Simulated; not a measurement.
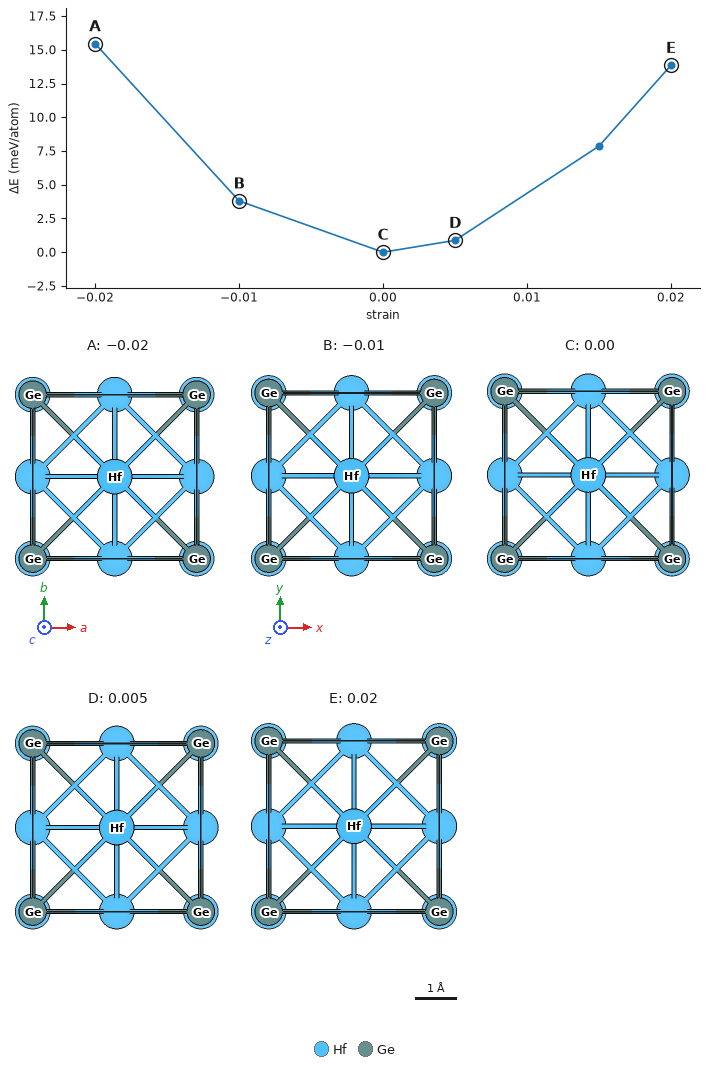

Solid Hf3Ge (I4/mmm): the cell is strained equally along x and y, with the atoms kept at their fractional coordinates. x, y and z are the Cartesian axes of the input. The lettered frames are marked on the plot. A ball-and-stick model of the conventional cell (2 times the calculation's cell), seen along the c axis. Lengths and directions refer to the drawn axes.

Level of theory: DFT PBEsol, scalar-relativistic, plane waves, PAW. Settings: plane-wave cutoff 420 eV; k-point mesh 16 × 16 × 16; occupations gaussian; smearing width 0.15 eV; no spin polarisation. Energies (free energies at the smearing named) are counted from the relaxed crystal.

What does the scan show?

The lowest computed point lies at the strain 0.00 (0.0 meV/atom). The curvature at zero strain, (1/V) d²E/dε², is about 600 GPa; it is C₁₁ + C₂₂ + 2C₁₂ with clamped ions. The distortion keeps the space group I4/mmm. At the strain −0.02 the cell of the drawing goes a 4.130 → 4.047 Å, b 4.130 → 4.047 Å.

The computed points:

```csv
strain,ΔE (meV/atom)
−0.020,15.4
−0.010,3.8
0.000,0.0
0.005,0.9
0.015,7.9
0.020,13.8
```

Run times: 6 of the runs behind this (PBEsol single point; inputs of 4 atoms) took 93 s to 2.1 min of wall time each (median 98 s), on one thread of Arm Neoverse V1. Launch command: `dft run input.yaml --threads 1 --pin off --max-ram 2560MiB --backend cpu --events-out ev --progress --plain --runs-dir out`. The hosts were shared, and the program was a development build.
